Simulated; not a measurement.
**Pb2Au: densities and their changes**

Space group Ibam; the calculation finds a residual pressure of about −2 GPa at this fixed cell. The cell comes from a database of computed structures, not from a measurement.

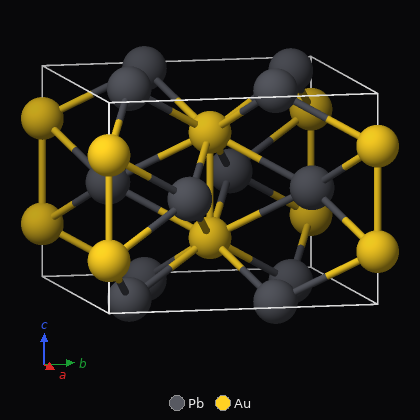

The conventional cell.

The calculation's input:

```
crystal:
  lattice:
    - [0.0, 0.0, -5.7152657186]
    - [-3.7106617028, 3.7158680482, -2.8576328593]
    - [3.7106617028, 3.7158680482, -2.8576328593]
  atoms:
    - { symbol: Pb, position: [0.84034278, 9.977e-05, 0.31921467] }
    - { symbol: Pb, position: [0.34034278, 0.31921467, 9.977e-05] }
    - { symbol: Pb, position: [0.65965722, 0.68078533, 0.99990023] }
    - { symbol: Pb, position: [0.15965722, 0.99990023, 0.68078533] }
    - { symbol: Au, position: [0.25, 0.5, 0.5] }
    - { symbol: Au, position: [0.75, 0.5, 0.5] }
basis:
  ecutwfc: 420
  fft_grid_basis: typed
kpoints:
  mp_grid: { grid: [8, 8, 8] }
hamiltonian:
  xc: pbesol
scf:
  occupations: { method: gaussian, width: 0.05 }
output:
  forces: true
  stress: true
  eigenvalues: true
  bader: true
  write_density: true
  volumetric_format: npy
  elf: true
```

Launched as:

```sh
dft run input.yaml --threads 2 --pin off --max-ram 4096MiB --backend cpu --events-out ev --progress --plain --runs-dir out
```

The picture shows the conventional cell (a = 7.42 Å, b = 7.43 Å, c = 5.72 Å, α = 90.00°, β = 90.00°, γ = 90.00°).

All numbers below come from DFT PBEsol, scalar-relativistic, plane waves, PAW.

Core electrons are frozen (PAW), so the maps are meaningful between the atoms, not at the nuclei.

## 1. Bonding charge

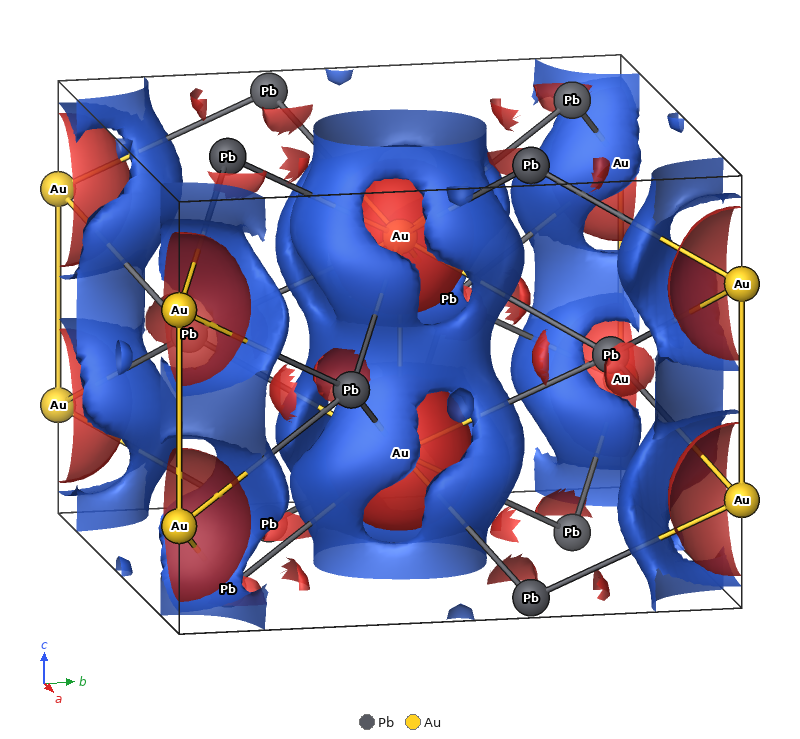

*Density of the crystal less the sum of free-atom densities: blue surfaces at +0.02 and red ones at −0.02 e/Å³, in the conventional cell seen slightly off an axis (the regions close to the nuclei are left out). Cores are masked to 0.9 Å (Pb) and 0.9 Å (Au).*

Question: Read the map: where is density gained and where lost?

Answer: Au–Au (2.86 Å): Δρ is +0.05 e/Å³ at the midpoint. Au–Pb (3.14 Å): Δρ is +0.02 e/Å³ at the midpoint. Pb–Pb (3.35 Å): Δρ is +0.02 e/Å³ at the midpoint. Over the whole cell, outside the masked cores, the largest gain, 0.05 e/Å³, lies 1.4 Å from a gold nucleus, and the largest loss lies at the edge of the masked core of Au. The rearranged charge, half the integral of |Δρ|, is about 0.16 e an atom. Bader charges: Pb +0.29 and Au −0.58 e. Among metals such charges hang on how the charge between the atoms is shared out.

## 2. States by energy

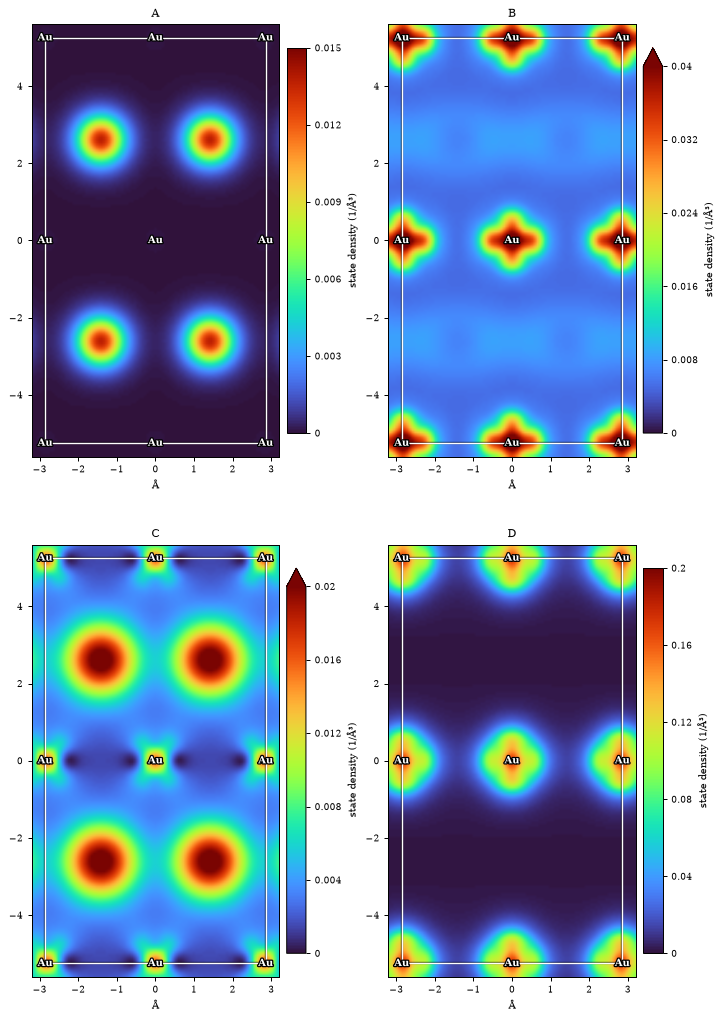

Pb2Au: densities of the states in four energy windows, on the (110) plane of the conventional cell.

Question: Match the panels to the energy ranges (zero at the Fermi level): −17.01 to −16.62 eV, −11.4 to −7.6 eV, −7.6 to −3.8 eV and −0.25 to +0.25 eV.

Answer: Panel A: −17.01 to −16.62 eV, a separate group of bands (semicore or deep states), mainly Pb 5d (over 95 %).
Panel B: −0.25 to +0.25 eV, the states at the Fermi level, mainly Pb 6p (80 %) and Au 5d (10 %).
Panel C: −11.4 to −7.6 eV, the lower third of the occupied valence band, mainly Pb 6s (75 %) and Pb 6p (15 %).
Panel D: −7.6 to −3.8 eV, the middle third of the occupied valence band, mainly Au 5d (80 %) and Pb 6p (10 %).
The characters are Löwdin shares on a minimal set of atomic orbitals. At the bottom of an sp band the diffuse p orbitals of such a set take a share of s-like charge between the atoms, so the p share there is overstated.

## 3. Taking out a sublattice

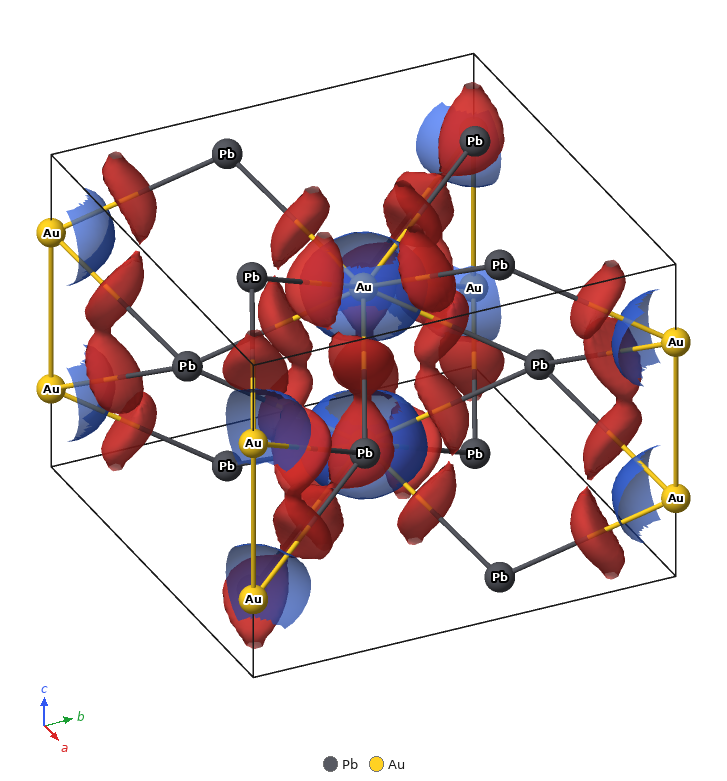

Density of the crystal less the densities of its Pb sublattice and of the rest (Au), each computed alone with the atoms in place (the rest without spin, the Pb sublattice without): red surfaces at +0.02 and blue ones at −0.02 e/Å³, in the conventional cell seen at an oblique angle (the regions close to the nuclei are left out). Cores are masked to 0.9 Å (Pb) and 0.9 Å (Au).

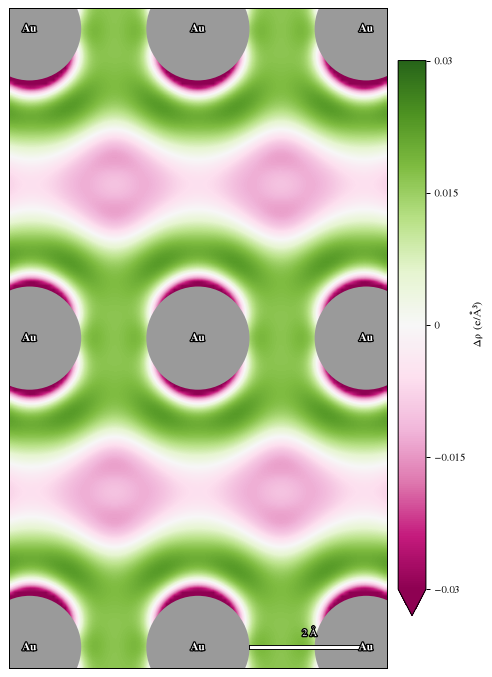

The same field as a map on the (110) plane of the conventional cell, with grey discs over the atomic cores.

Question: What does the difference density show?

Answer: Over the whole cell, outside the masked cores, the largest gain, 0.03 e/Å³, lies 1.4 Å from a gold nucleus and 1.7 Å from a lead one, and the largest loss lies at the edge of the masked core of Au.
- About 0.2 e is rearranged for each Pb atom.
- By Bader's partition Pb carries +0.29 e, so it gives electrons to the rest. Among metals such charges hang on how the charge between the atoms is shared out.

Question: How much energy binds the Pb sublattice to the rest, with both frozen?

Answer: E(crystal) − E(Pb sublattice) − E(rest) is −1.5 eV for each Pb atom (negative: bound). The references are the frozen sublattices, not the elements, so this isn't a formation energy. A moment in a sublattice run without spin would make it less negative.

## 4. Moving an atom

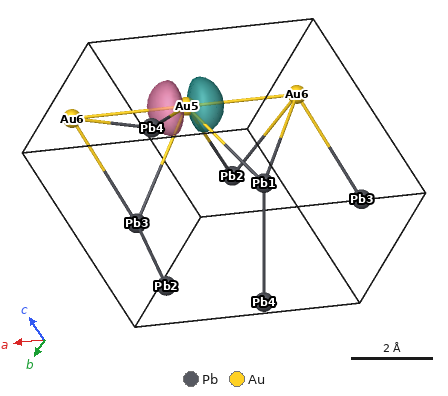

Pb2Au: one atom of the 6-atom cell (and its periodic copies) was moved a little. Density after less density before, teal at +0.3 and pink at −0.3 e/Å³, seen at an oblique angle; cell a = 5.72 Å, b = 5.98 Å, c = 5.98 Å, α = 76.73°, β = 61.45°, γ = 61.45°. The lobes lie largely inside the PAW sphere, where the density is a smoothed one.

Question: Find the displaced atom and its direction.

Answer: Au5 moved towards the teal lobe, to the right in the picture. In the run the shift was 0.05 Å along [−1 0 0] in the axes of the cell drawn.

Question: How much does the computed force on the atom change?

Answer: The force on it changes by 0.28 eV/Å along the move, against it: a stiffness of about 5.7 eV/Å² for this sublattice shift.

## 5. Change of volume

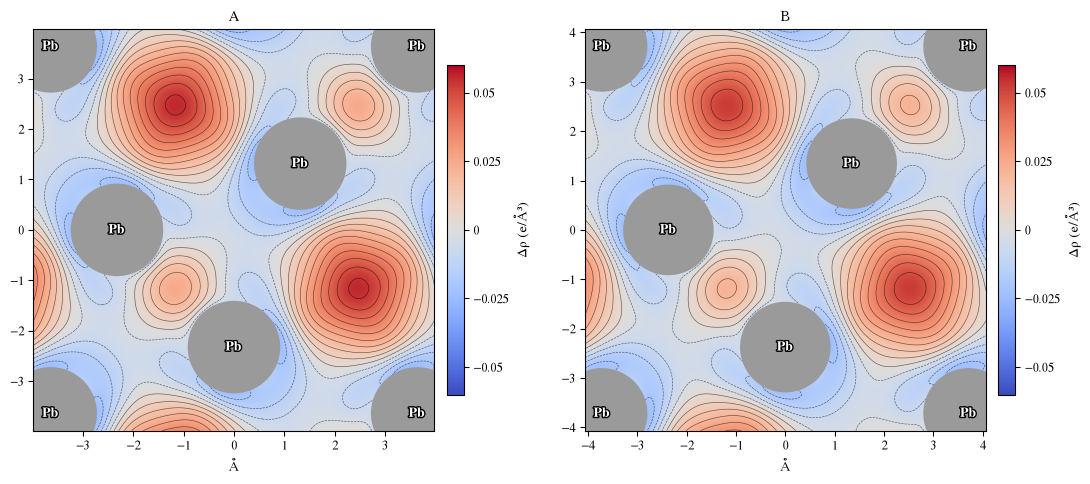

Pb2Au: deformation density on the (001) plane of the conventional cell at two volumes, with the same fractional coordinates and one colour scale. Grey discs cover the cores. Panel A has 94 % of the volume of panel B.

Question: How do bonds, bonding charge and pressure respond to this change of volume?

Answer: From B to A, Pb–Pb goes from 3.35 to 3.28 Å, and Δρ at its midpoint from +0.022 to +0.025 e/Å³.
The pressure is −2.2 GPa in B and 2.1 GPa in A.
The rearranged charge is 0.16 e an atom in B and 0.16 e in A.

## 6. Putting it together

The two pressures give a mean stiffness −ΔP/Δln V of about 70 GPa over this range, with the atoms held at their fractional positions.

Run times: 26 s (base cell), 15 s (state densities), 6.2 s (the rest), 16 s (sublattice Pb), 41 s (moved atom) and 25 s (scaled cell), on 2 threads of INTEL(R) XEON(R) PLATINUM 8581C CPU @ 2.30GHz (Emerald Rapids) (shared host).
